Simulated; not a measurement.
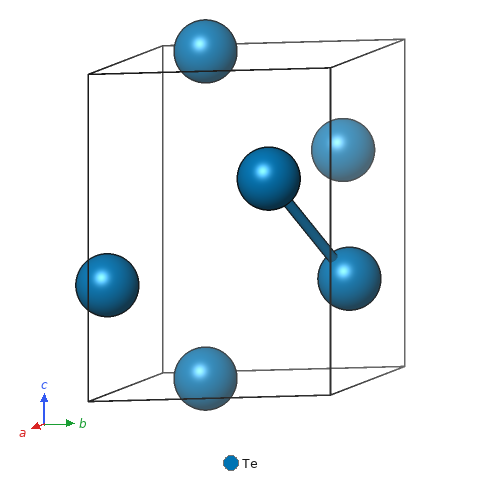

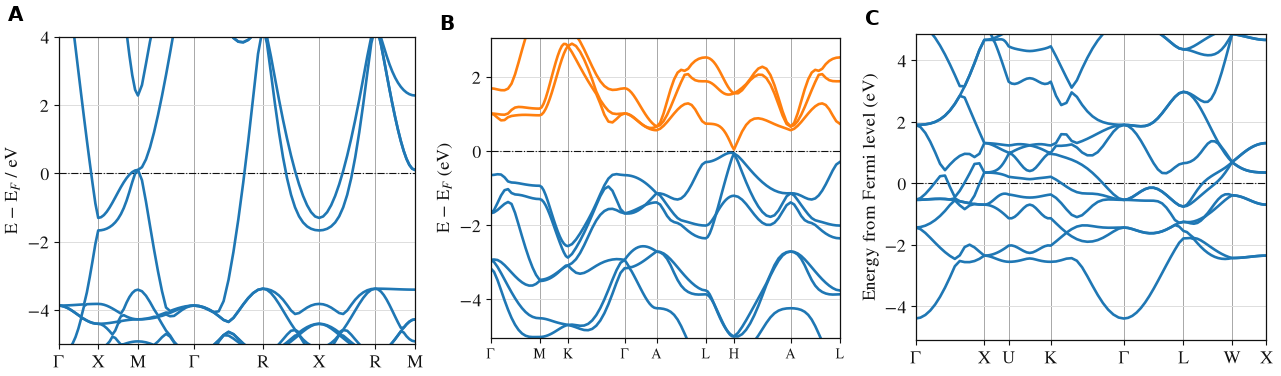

The first picture shows a structure, the second three computed band structures of different materials (energies from the Fermi level, put mid-gap where there is a gap). The structure was calculated with DFT, LDA, PAW with the program's default frozen-core files, scalar-relativistic, no spin polarisation.

Which plot belongs to the structure shown?

Answer. B. The structure is Te, space group P3_121 (No. 152), 3 atoms in the cell, and the calculation gives a gap of 0.1 eV. The others: A is LiAg, space group Pm-3m (No. 221), 2 atoms in the cell (LDA, metal); C is Nb, space group Fd-3m, 2 atoms in the cell (PBE, metal).

Time and hardware: 3 timed runs behind this (inputs of 2 to 3 atoms) took 18 to 44 s of wall time each, on one thread of Arm Neoverse V1 or Arm Neoverse V2. The hosts were shared, and the program was a development build.
